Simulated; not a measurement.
## Single-point calculation of VSe₂ (part 1 of 3)

VSe₂ (P-3m1, 6 atoms in the cell), computed with DFT PBE+U+D3(BJ), scalar-relativistic, plane waves, PAW, Ueff = 3.25 eV on V d, spin-polarised.

The structure derives from an entry of the Crystallography Open Database. Figures and captions count atoms from 1; the log counts them from 0 in places.

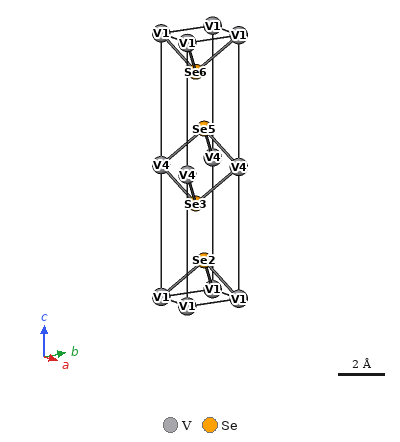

**Figure 1.** The structure as given in the input (ball-and-stick view of the cell of the calculation, seen slightly off an axis; atoms are numbered from 1 in the order of the input). Near neighbours in the crystal (not all of them lie inside the picture): V has 6 Se at 2.53 Å; Se has 3 V at 2.53 Å.

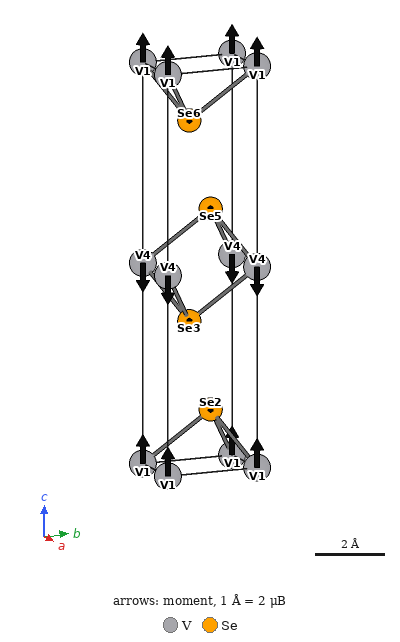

**Figure 2.** Magnetic moments of the sites as black arrows (ball-and-stick view of the cell of the calculation, seen slightly off an axis; atoms are numbered from 1 in the order of the input); small moments hardly show. The run is collinear, so the axis drawn is arbitrary. Site moments: V1 (1.74 μB); V4 (−1.74 μB); Se5 (0.21 μB); Se2 (−0.21 μB); Se3 (0.21 μB); Se6 (−0.21 μB). They are counted near the atoms and needn't add up to the moment of the cell.

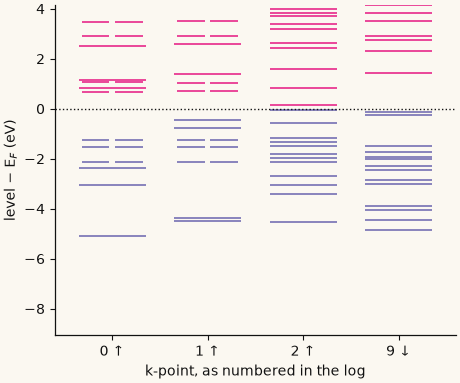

**Figure 3.** Kohn–Sham levels near the Fermi level (dotted) at the few k-points that the log prints; levels within 0.02 eV of each other stand side by side. The system is metallic on the full mesh.

The input and output of the run follow.

Input file
```yaml
crystal:
  lattice:
    - [3.4887975525, 0.0, 0.0]
    - [-1.7443987762, 3.0213873091, 0.0]
    - [0.0, 0.0, 11.732483099]
  atoms:
    - { symbol: V, position: [0.0, 0.0, 0.0], spin: 1.0 }
    - { symbol: Se, position: [0.3333333333, 0.6666666667, 0.1311759598] }
    - { symbol: Se, position: [0.6666666667, 0.3333333333, 0.3688240402] }
    - { symbol: V, position: [0.0, 0.0, 0.5], spin: -1.0 }
    - { symbol: Se, position: [0.3333333333, 0.6666666667, 0.6311759598] }
    - { symbol: Se, position: [0.6666666667, 0.3333333333, 0.8688240402] }
basis:
  ecutwfc: 420
  ecutrho_ratio: 4
kpoints:
  mp_grid: { grid: [5, 5, 2] }
hamiltonian:
  xc: pbe
  hubbard: { sites: [{ species: V, l: d, u_eff: 3.25 }] }
  dispersion: d3bj
scf:
  occupations: { method: gaussian, width: 0.05 }
output:
  forces: true
  stress: true
  eigenvalues: true
  populations: true
  hubbard: { sites: [{ species: V, l: d }] }
magnetization:
  spin_polarized: true
```

Launched with:
```bash
dft run input.yaml --threads 4 --pin off --max-ram 10240MiB --backend cpu --events-out ev --progress --plain --runs-dir out
```

What the program printed
```
V: projections on atomic orbitals take those of the free atom [Ne] 3s2 3p6 3d3 4s2, of charge +0.00 (hamiltonian.pseudopotentials.projection_atoms); the dataset's partial waves leave at most 5.8e-7 of an orbital's norm unspanned inside its sphere
Se: projections on atomic orbitals take those of the free atom [Ar] 3d10 4s2 4p4, of charge +0.00 (hamiltonian.pseudopotentials.projection_atoms); the dataset's partial waves leave at most 2.3e-6 of an orbital's norm unspanned inside its sphere
Engine: dft, aarch64-unknown-linux-gnu
Pseudopotentials: kind: paw
Pseudopotential: V, paw, valence charge 13, recommended cutoff 420 eV (normal), V.paw
Pseudopotential: Se, paw, valence charge 16, recommended cutoff 420 eV (normal), Se.paw
Functional definition: PBE
  parameter kappa = 0.804
  parameter beta = 0.06672455060314922
  exchange = pbe_x(kappa = kappa, mu = beta*pi^2/3)
  correlation = pbe_c(beta = beta)
Crystal: 6 atoms, lattice volume = 123.672 Å³
Basis set: ecut = 420 eV, 2397 PW (Γ), exchange–correlation on 48×48×160 points (8 copies of the dense FFT grid, shifted against one another)
Bands: 56, of which v1, the nominal top of the filled ones, is band 45 counted from 1 (44 counted from 0)
Symmetry: 12 space group operations
Space group: P-3m1 (ITA 164), of the structure as read, at distance tolerance 5.0e-5 Å
Magnetic group: BNS 164.90 (UNI 1320), of the structure as read, at distance tolerance 5.0e-5 Å
k-points: 10 of 50
Non-local potential: V, projectors of the file, l = 0: 3, l = 1: 2, l = 2: 3, l = 3: 1
Non-local potential: Se, projectors of the file, l = 0: 2, l = 1: 2, l = 2: 3, l = 3: 1
PAW form: soft (Blöchl's): semilocal exchange-correlation on the pseudo side does not see the compensation charge
PAW one-centre angular grid: V, 590 points (default); XC on 64 Gauss nodes
PAW one-centre angular grid: Se, 590 points (default); XC on 64 Gauss nodes
Initial density: superposition of atomic densities (chi_scale 0.1, normalization cell, long waves kept (reshape's long-wave potential 0.05 eV rms))
Starting moments: Σ|m| = 2 μB on 2 of 6 sites
Starting magnetic order: antiferromagnet; a translation exchanges its spin sublattices: spin-degenerate at every k-point
Initial wavefunctions: pseudopotential atomic-orbital guess
Functional: x = pbe(κ = 0.804, μ = 0.2195149727645171), c = pbe(β = 0.06672455060314922)
```

The PBE+U+D3(BJ) single point behind this (6 atoms in its input) took 26 s on 4 threads of Arm Neoverse V1, with a peak memory of 1.1 GiB. The host was shared, so the time is rough. The program was a development build.
